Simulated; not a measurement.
NiO$_{2}$

Input file:

```
crystal:
  lattice:
    - [2.43346035, -1.4056391063, 0.0005191719]
    - [2.43346035, 1.4056391063, 0.0005191719]
    - [-1.6035607647, 0.0, 4.4950023548]
  atoms:
    - { symbol: Ni, position: [0.0, 0.0, 0.0], spin: 0.12 }
    - { symbol: O, position: [0.7364722303, 0.7364722303, 0.2120708122], spin: -0.06 }
    - { symbol: O, position: [0.2635277697, 0.2635277697, 0.7879291878], spin: -0.06 }
basis:
  ecutwfc: 420
kpoints:
  mp_grid: { grid: [12, 12, 6] }
hamiltonian:
  xc: pbe
  dispersion: d3bj
  hubbard: { sites: [{ species: Ni, l: d, u_eff: 6.2 }] }
scf:
  occupations: { method: gaussian, width: 0.02 }
output:
  forces: true
  stress: true
  eigenvalues: true
  populations: true
  write_density: true
  write_potential: true
  elf: true
  volumetric_format: npy
magnetization:
  spin_polarized: true
relax:
  adjacent_minimum: "off"
  f_tol: 0.005
  max_steps: 80
  cell: { stress_tol: 0.05 }
```

Command:

```sh
dft run input.yaml --threads 4 --pin off --max-ram 10240MiB --backend cpu --events-out ev --progress --plain --runs-dir out
```

Below, planes, directions and counts refer to the standardised cell (a = 2.81 Å, b = 2.81 Å, c = 13.52 Å, α = 90.14°, β = 89.86°, γ = 120.00°).

The fields are those of the run's last geometry, not of the input's.

Space group C2/m; Hubbard U of 6.2 eV on Ni d only; the program warned that a starting moment wasn't kept; spin-polarised, but the moments vanished.

Level of theory: DFT PBE+U+D3(BJ), scalar-relativistic, plane waves, PAW.

Q: What can the converged valence pseudo-density and electron localisation function tell about the bonding?

A: Ni–O (1.88 Å): the density is about 0.8 e/Å³ at the midpoint; the ELF peaks at about 0.85 in the valence shell of O, 0.6 Å from its nucleus, and is about 0.30 at the midpoint.

Q: Metal or insulator at this level of theory?

A: It is gapped, with a Kohn–Sham gap of 1.3 eV on the k-point mesh (the band edges may lie off the mesh, which would make the gap smaller).

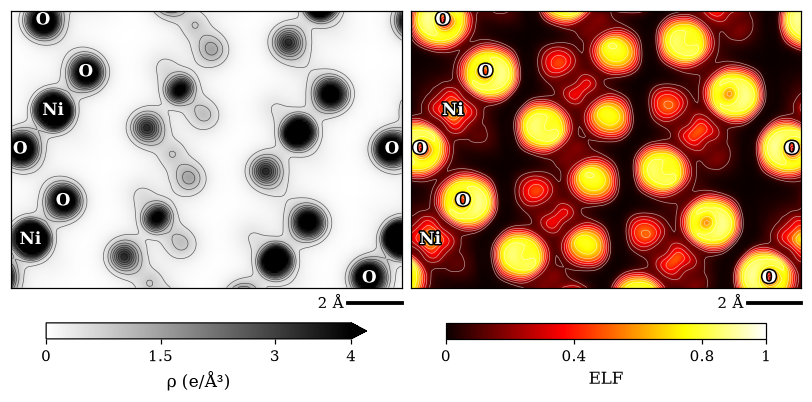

Computed valence pseudo-density and electron localisation function on the (111) plane of the standardised cell, in this order. Atoms just off the plane (Ni, 0.4 Å away and O, 0.3 Å away) can leave unmarked features too.
